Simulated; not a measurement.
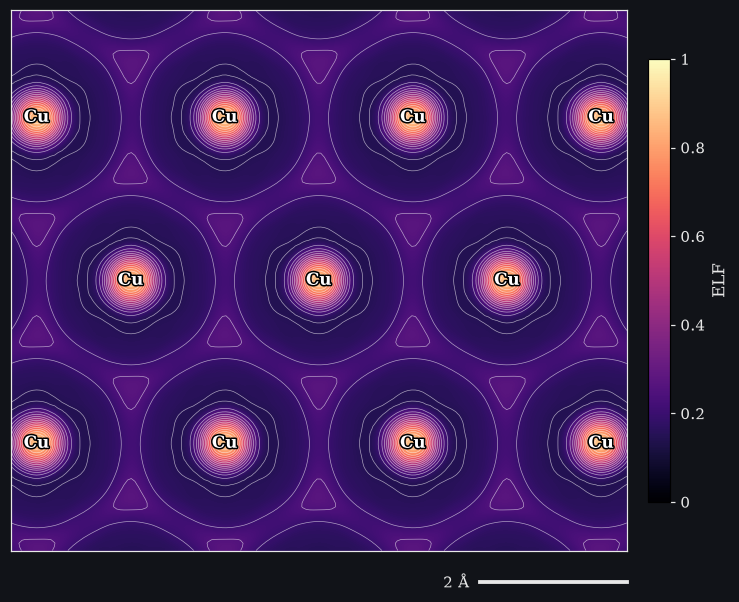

Figure 1: Cu. ELF on the (001) plane of the conventional cell.

Space group P1; a cell that goes back to a database of computed crystals (as listed there, or changed since), not necessarily the ambient phase; computed without spin polarisation; PAW files of the earlier set (soft_1).

These are results of DFT PBE, scalar-relativistic, plane waves, PAW, not measurements.

> What do the fields say about this system?

Atoms in the plane: Cu. Cu–Cu (2.57 Å): the ELF is about 0.20 at the midpoint; no localised pair shows between them. The features right at Cu lie inside the PAW spheres, where the map follows smoothed inner orbitals and isn't to be read closely.

> Does the calculation give a band gap?

It is gapless in this calculation (a metal or semimetal).

The PBE single point behind this (8 atoms in its input) took 4.6 min on 4 threads of AMD EPYC 7R43 (Zen 3), with a peak memory of 3.6 GiB. The host was shared, and the program was a development build.
